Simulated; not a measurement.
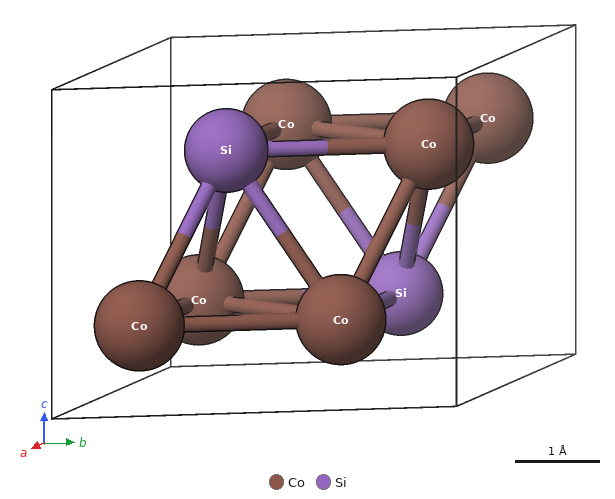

The crystal in a ball-and-stick representation, seen slightly off an axis. The wireframe shows the conventional unit cell.

What is the formula unit?

Co3Si. The cell holds 6 Co, 2 Si, counting shared atoms by their share.

Which of the Bravais lattices applies?

Primitive hexagonal.

What is the Hermann-Mauguin symbol of the space group?

P6_3/mmc (No. 194), with Co on 6h and Si on 2c.

What kind of network do the bonds form?

The bonds build a three-dimensional framework.

Starting structure: a structure listed in the Materials Project. Earlier steps of the study, as a rule a relaxation of our own, may have changed the cell and positions, so they can lie some per cent off the listed ones. It was run through an electronic-structure code as a DFT input.

A run of the r2SCAN single point behind this (8 atoms in its input) needed 96 s (wall time) on one thread of Intel Xeon Platinum 8259CL (Skylake/Cascade Lake), with a peak memory of 0.78 GiB. The host was shared with other jobs. The program was a development build.
